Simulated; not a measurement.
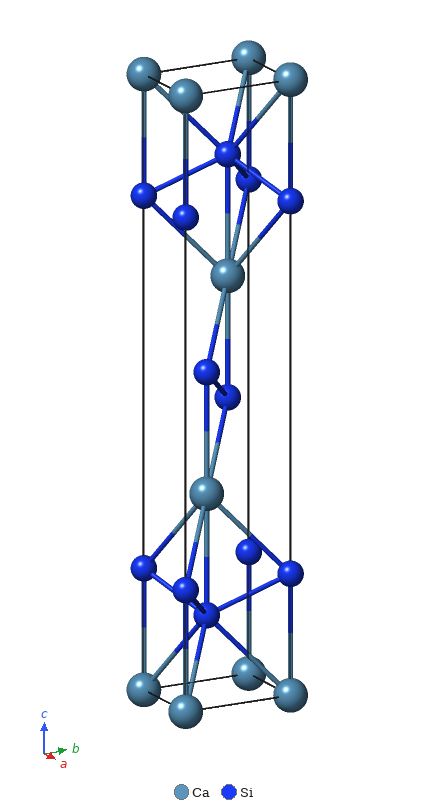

View slightly off an axis, drawn as a ball-and-stick model. The lines enclose the conventional unit cell; boundary atoms appear with their images. Cell: a = 3.84 Å, b = 3.84 Å, c = 15.84 Å, α = 90.00°, β = 90.00°, γ = 120.00°.

The cell started as a structure listed in the Materials Project. Earlier steps of the study may have refined or changed the cell and positions. It was the input of a calculation with the program.

Characterise what is shown.

Answer. Chemical formula CaSi₂. It belongs to space group R-3m (No. 166) and has a rhombohedral (trigonal R) lattice. Atoms per cell: 9 (3 Ca, 6 Si). The coordination shell of Ca holds eight Si at about 3.1 Å. The Si atoms are each bonded to four Ca and three Si (about 3.1 Å to Ca, 2.4 Å to Si). With all bonds counted the structure is a three-dimensional framework. Leaving out the bonds to Ca, what remains is Si layers parallel to (001).

Level of theory and settings: unnamed code, DFT r2SCAN, scalar-relativistic, plane waves, PAW, wavefunction cutoff 500 eV, k-points about 0.16 Å⁻¹ apart, Gaussian smearing of 0.1 eV, no spin polarisation.

Is it conducting or gapped at this level?

Answer. No gap: in this calculation bands cross the Fermi level.

How charged are the atoms, by the Bader scheme?

Answer. Ca +1.36 e; Si -0.68 e.

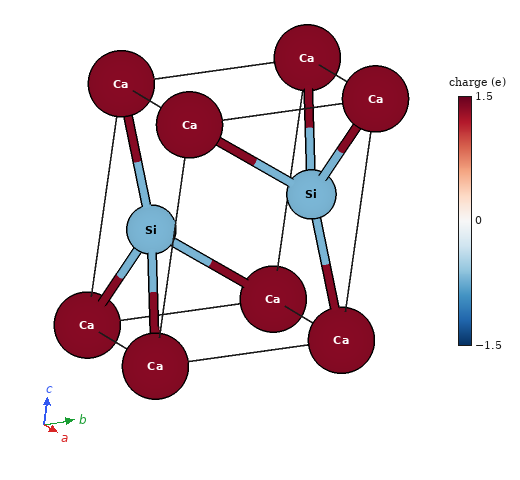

The atoms coloured by those charges. The run's cell of 3 atoms is drawn in a reduced setting, so axes and origin can differ from the first picture.

Has the structure come to rest?

Answer. No. The largest force is 0.11 eV/Å, on Si. The pressure is -0.5 GPa, so the cell would contract.

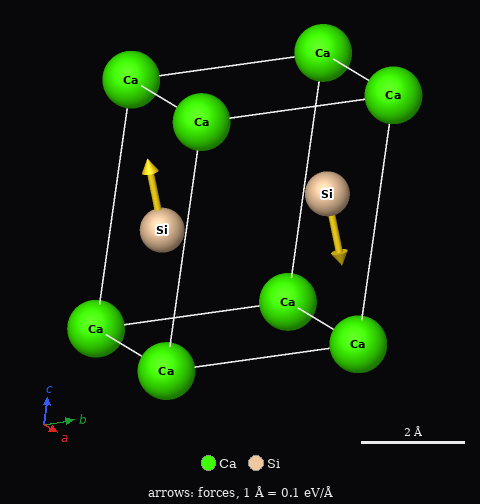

The forces as arrows. The run's cell of 3 atoms is drawn in a reduced setting, so axes and origin can differ from the first picture.

Timing: the r2SCAN single point behind this (3 atoms in its input) took 87 s on one thread of Arm Neoverse V2, with a peak memory of 0.8 GiB. Command: `dft run input.yaml --threads 1 --pin off --max-ram 2560MiB --backend cpu --events-out ev --progress --plain --runs-dir out`. The host was shared, so the time is rough. The program was a development build.
